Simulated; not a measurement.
**Single-point calculation, with input and output: NiC24 (part 4 of 4)**

NiC24 (slab, 25 atoms in the cell); DFT PBE+D3(BJ), scalar-relativistic, plane waves, PAW, spin-polarised; cutoff 420 eV, 6×6×1 k-mesh, Gaussian smearing of 0.05 eV, collinear spins. The structure derives from an entry of the Crystallography Open Database. It belongs to a series of runs on one base structure; here: Ni lifted by +0.70 A from its best place.

The program's output, continued:
```
  k-point 0 ↑: bands = ["-101.8759", "-62.5782", "-62.2516", "-62.1512", "-19.2849", "-18.9448", "-18.7602", "-14.0707", "-14.0593", "-13.9203", "-13.6822", "-13.6819", "-13.6817", "-13.5479", "-13.5479", "-13.5479", "-13.0344", "-12.9527", "-12.9486", "-12.6408", "-12.6397", "-12.6395", "-12.5138", "-12.5138", "-12.5137", "-7.8791", "-7.2001", "-6.3498", "-6.1798", "-6.1345", "-6.1315", "-5.8195", "-5.8194", "-5.8192", "-5.6975", "-5.6975", "-5.6975", "-2.7573", "-2.7550", "-2.5292", "-2.4953", "-2.4273", "-2.4273", "-2.3084", "-2.3084", "-2.1339", "-1.9116", "-1.9037", "-1.8463", "-1.5321", "-1.5281", "-1.5112", "-0.6546", "-0.5785", "-0.4232", "-0.2397", "-0.2070", "-0.0814", "1.8413", "1.8960", "1.9050", "2.2618", "2.2798", "2.2882", "2.5732", "2.5753", "2.5769", "4.2063", "4.3301", "5.2648", "5.6126", "6.7485", "6.9825", "7.0187", "7.1110", "7.6184", "7.6265", "7.6404", "7.9569", "7.9581", "7.9585", "8.1742", "8.1747"]
  k-point 1 ↑: bands = ["-101.8759", "-62.5782", "-62.2516", "-62.1512", "-19.1206", "-18.7804", "-18.5968", "-15.2942", "-14.9539", "-14.7938", "-14.4484", "-14.3839", "-14.0838", "-14.0825", "-13.9314", "-13.9313", "-12.3300", "-12.3077", "-11.9826", "-11.9822", "-11.8404", "-11.8404", "-11.4714", "-11.1401", "-10.9979", "-7.6802", "-7.0042", "-6.6521", "-6.6188", "-6.3044", "-6.3043", "-6.1807", "-6.1807", "-6.1585", "-5.9844", "-5.6564", "-5.5346", "-3.4183", "-3.3358", "-3.0937", "-3.0800", "-2.9603", "-2.7868", "-2.7669", "-2.6475", "-2.6406", "-2.3960", "-2.1464", "-2.0412", "-1.9716", "-1.5443", "-1.5241", "-0.6803", "-0.5852", "-0.3942", "-0.2443", "-0.1859", "0.1397", "2.1164", "2.1415", "2.5048", "2.5101", "2.8579", "2.8750", "2.8821", "3.2918", "3.7454", "4.4199", "4.5486", "5.4772", "5.6574", "5.9449", "6.7243", "6.9625", "7.2147", "7.7136", "8.0418", "8.2508", "8.3483", "8.3558", "8.6717", "8.6904", "8.6931"]
  k-point 2 ↑: bands = ["-101.8759", "-62.5782", "-62.2516", "-62.1512", "-18.6295", "-18.2889", "-18.1084", "-16.6919", "-16.3540", "-16.1853", "-14.8604", "-14.8118", "-14.5024", "-14.5014", "-14.3448", "-14.3447", "-11.1512", "-11.1392", "-10.8112", "-10.8109", "-10.6725", "-10.6725", "-9.3675", "-9.0347", "-8.8994", "-7.8012", "-7.7697", "-7.4511", "-7.4510", "-7.3239", "-7.3239", "-7.0879", "-6.4217", "-5.5923", "-5.5100", "-5.1815", "-5.0599", "-5.0559", "-4.8067", "-4.7219", "-4.5992", "-4.1956", "-3.8897", "-3.5623", "-3.4542", "-3.4420", "-2.8619", "-2.6831", "-2.2463", "-2.1764", "-1.6201", "-1.5949", "-0.7191", "-0.5806", "-0.3469", "-0.2359", "-0.1737", "0.6563", "2.6743", "2.6951", "3.0428", "3.0489", "3.4053", "3.4072", "4.1514", "4.9055", "5.1264", "5.2177", "5.4375", "5.8424", "6.1275", "6.2515", "6.4838", "7.4196", "7.6972", "7.8306", "7.9445", "7.9875", "8.2293", "8.3055", "8.4902", "8.6077", "8.8952"]
  k-point 19 ↓: bands = ["-100.8707", "-61.4669", "-61.3123", "-61.2377", "-17.8604", "-17.7659", "-17.4811", "-17.4759", "-17.3016", "-17.3008", "-15.0014", "-14.9630", "-14.6535", "-14.6527", "-14.4924", "-14.4923", "-10.2698", "-10.2521", "-9.9340", "-9.9338", "-9.8050", "-9.8050", "-8.7102", "-8.6758", "-8.3586", "-8.3584", "-8.2338", "-8.2338", "-7.1770", "-7.1309", "-6.8284", "-6.8279", "-6.6976", "-6.6975", "-6.1887", "-6.0419", "-5.5031", "-5.4169", "-4.7952", "-4.7465", "-4.6839", "-4.6539", "-4.4477", "-4.4462", "-4.3243", "-4.3242", "-2.9146", "-2.7982", "-2.3178", "-2.2643", "-1.6604", "-1.6436", "0.1851", "0.3663", "0.3886", "0.6272", "0.6832", "1.5733", "2.9820", "3.0203", "3.3288", "3.3473", "3.6224", "3.6446", "3.7020", "5.9621", "6.2769", "6.2863", "6.3261", "6.7078", "7.2126", "7.3841", "7.4002", "7.4886", "7.5295", "7.6389", "7.7753", "7.8179", "8.0519", "8.0647", "8.1004", "8.3022", "8.3471"]
--- Löwdin populations: 25 sites ---
  site symbol       q [e]    m [muB]
     0      C      3.9659     0.0002
     1      C      3.9659     0.0002
     2      C      3.9659     0.0002
     3      C      3.9659     0.0002
     4      C      3.9592    -0.0002
     5      C      3.9592    -0.0002
     6      C      3.9592    -0.0002
     7      C      3.9592    -0.0002
     8      C      3.9677     0.0038
     9      C      3.9677     0.0038
    10      C      3.9686     0.0037
    11      C      3.9676     0.0038
    12      C      3.9672    -0.0094
    13      C      3.9674    -0.0092
    14      C      3.9682    -0.0092
    15      C      3.9682    -0.0092
    16      C      3.9872     0.0040
    17      C      3.9881     0.0023
    18      C      3.9725     0.0000
    19      C      3.9678    -0.0127
    20      C      4.0022     0.0059
    21      C      3.9738    -0.0061
    22      C      3.9844     0.0062
    23      C      3.9839     0.0035
    24     Ni     17.7398     1.1440
  spilling = 0.008399 (of n_electrons = 114.000000)
```

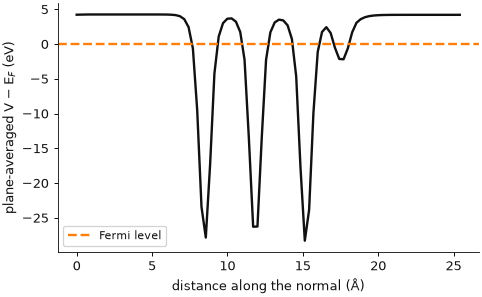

**Figure 1.** Plane average of the electrostatic potential energy of an electron across the cell, from the Fermi level. The vacuum level lies 4.21 eV above the Fermi level on the upper side and 4.26 eV on the lower.

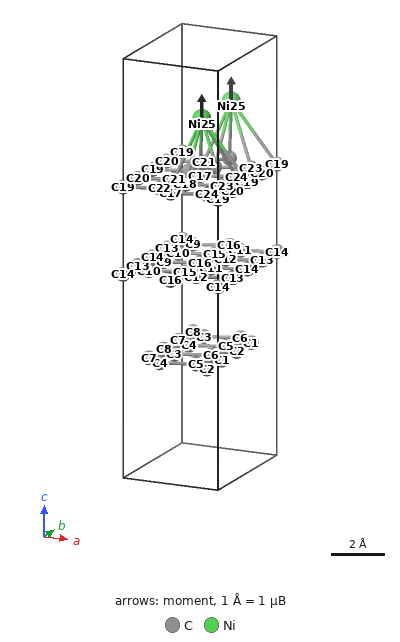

**Figure 2.** Magnetic moments of the sites as black arrows (ball-and-stick view of the 1 × 2 repeat of the cell, with the vacuum cut short, seen slightly off an axis; atoms are numbered from 1 in the order of the input); small moments hardly show. The run is collinear, so the axis drawn is arbitrary. Site moments: Ni25 (0.94 μB). They are counted near the atoms and needn't add up to the moment of the cell.

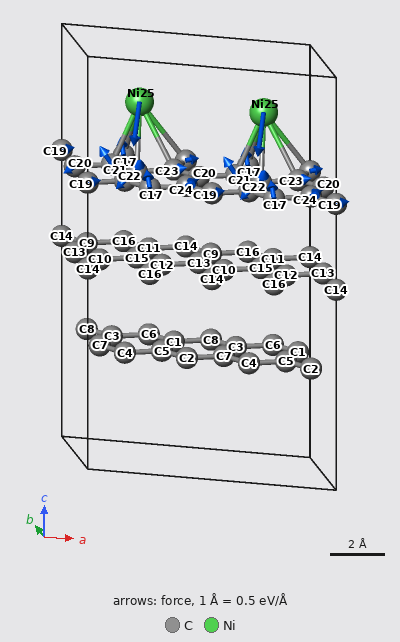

**Figure 3.** Forces on the atoms as blue arrows (ball-and-stick view of the 2 × 1 repeat of the cell, with the vacuum cut short, seen slightly off an axis; atoms are numbered from 1 in the order of the input); the smallest are left out. The largest act on Ni25 (0.87 eV/Å); C21 (0.44 eV/Å); C18 (0.42 eV/Å); C17 (0.40 eV/Å), among others. The geometry is not a stationary point of this energy.

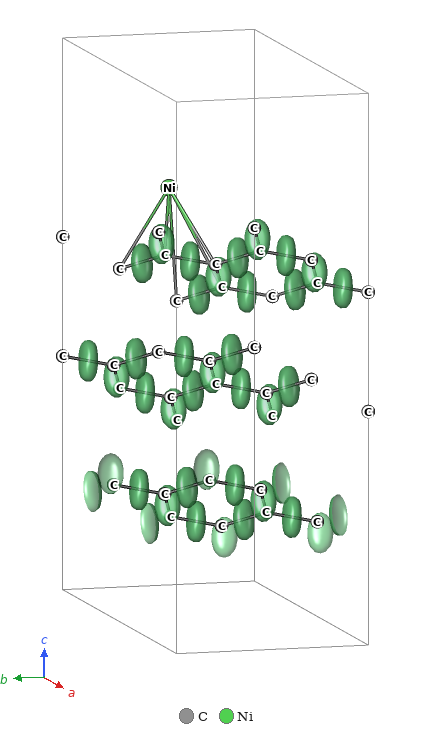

**Figure 4.** Isosurface of the ELF at 0.85 (green), seen at an oblique angle. Core shells and regions of very low density are left out. Sticks mark near contacts. In a PAW calculation such maps are meaningful between the atoms, not at the nuclei.

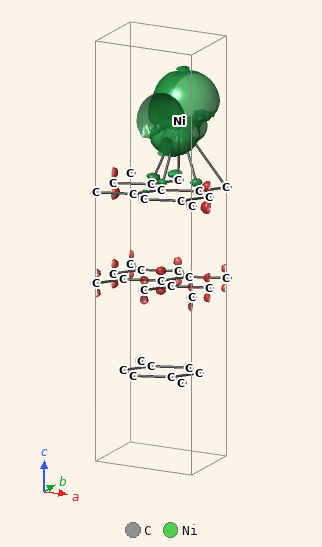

**Figure 5.** Isosurfaces of the spin density (up minus down) at +0.008 (green) and −0.008 e/Å³ (red), seen slightly off an axis. Sticks mark near contacts. The largest spin moments sit on Ni: +0.9 μB in one cell of 25 atoms. The cell of the calculation (25 atoms) carries 1.1 μB net.

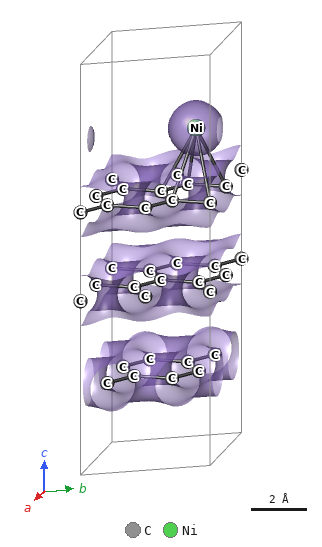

**Figure 6.** Isosurface of the valence electron density at 0.3 e/Å³ (purple), seen slightly off an axis. Sticks mark near contacts. At this value the density is joined into sheets; it holds about 85 % of the electrons treated as valence (semicore included). It is pinched off along the Ni–C (2.60 Å), Ni–C (2.70 Å) and Ni–C (2.88 Å) contacts. On the grid the lowest density along these lines, outside the cores, is 2 e/Å³ (C–C, 1.42 Å), 0.19 e/Å³ (Ni–C, 2.60 Å), 0.17 e/Å³ (Ni–C, 2.70 Å) and 0.13 e/Å³ (Ni–C, 2.88 Å).

The PBE+D3(BJ) single point behind this (25 atoms in its input) needed 8.8 min of wall time on 4 threads of Arm Neoverse V2, with a peak memory of 3.8 GiB. Launch command: `dft run input.yaml --threads 4 --pin off --max-ram 10240MiB --backend cpu --events-out ev --progress --plain --runs-dir out`. The host was shared, so the time is rough. The program was a development build.
